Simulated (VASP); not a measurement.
System: SrAlSi, space group P-6m2 (No. 187).

Structure:
```
CELL_PARAMETERS angstrom
4.21882 0.00000 0.00000
-2.10941 3.65361 0.00000
0.00000 0.00000 4.71734
ATOMIC_POSITIONS crystal
Sr 0.00000 0.00000 0.00000
Al 0.66667 0.33333 0.50000
Si 0.33333 0.66667 0.50000
```

How it was computed, with VASP 6.6.1: plane-wave DFT, no spin polarisation; elastic constants in Voigt order on the axes of the given cell. Level: PBEsol.

k mesh 9×9×6; occupations Gaussian; smearing width 0.02 eV; potentials VASP PAW PBE potentials, recommended; wave cutoff 520 eV.

What does the calculation give for the stiffness matrix in Voigt order?

All six eigenvalues of the matrix are positive (the least is 39 GPa), so the crystal is mechanically stable. Over all directions E runs from 75 to 131 GPa, a ratio of 1.75. E is 131 GPa along x, 131 GPa along y and 75 GPa along z, and 99 GPa along the body diagonal x + y + z. The Hill averages are K = 57 GPa and G = 44 GPa; K/G = 1.31.

Stiffness matrix C (GPa), Voigt order:
|  | xx | yy | zz | yz | xz | xy |
| --- | --- | --- | --- | --- | --- | --- |
| xx | 151.1 | 52.5 | 18.0 | 0.0 | 0.0 | 0.0 |
| yy | 52.5 | 151.1 | 18.0 | 0.0 | 0.0 | 0.0 |
| zz | 18.0 | 18.0 | 77.8 | 0.0 | 0.0 | 0.0 |
| yz | 0.0 | 0.0 | 0.0 | 39.0 | 0.0 | 0.0 |
| xz | 0.0 | 0.0 | 0.0 | 0.0 | 39.0 | 0.0 |
| xy | 0.0 | 0.0 | 0.0 | 0.0 | 0.0 | 49.3 |

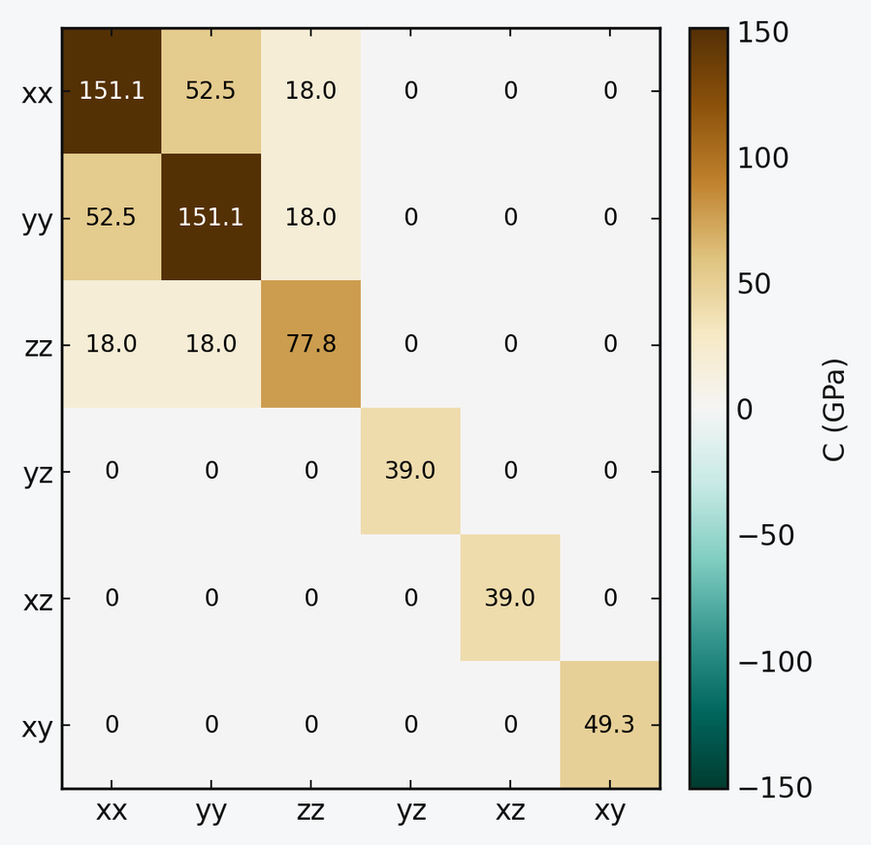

On the elastic constants: the pressures along x, y and z are 0.62, 0.62 and −0.52 GPa, from OUTCAR's first "in kB" line. VASP's IBRION = 6 tables leave the pressure out of the nine constants of the upper-left block (C11, C12, …, C33). This is a convention, and it matters only for a stressed cell: the moduli and the test of stability need the slopes of stress against strain, which include it. So each of those nine had the mean of the pressures along its two axes added before anything above was worked out or drawn, and the others, such as C44, are unchanged. For a stress that isn't hydrostatic this is approximate, and the constants may still be off by about 1.1 GPa. That makes C11 151.1 GPa in place of 150.4.

Cost: the PBEsol single point behind this (3 atoms in its input) took 21 min of wall time on 4 MPI ranks of Intel Xeon Platinum 8488C (Sapphire Rapids). The command was `mpirun -np 4 vasp_std > vasp.out`. The host was shared with other jobs, which can slow a run.
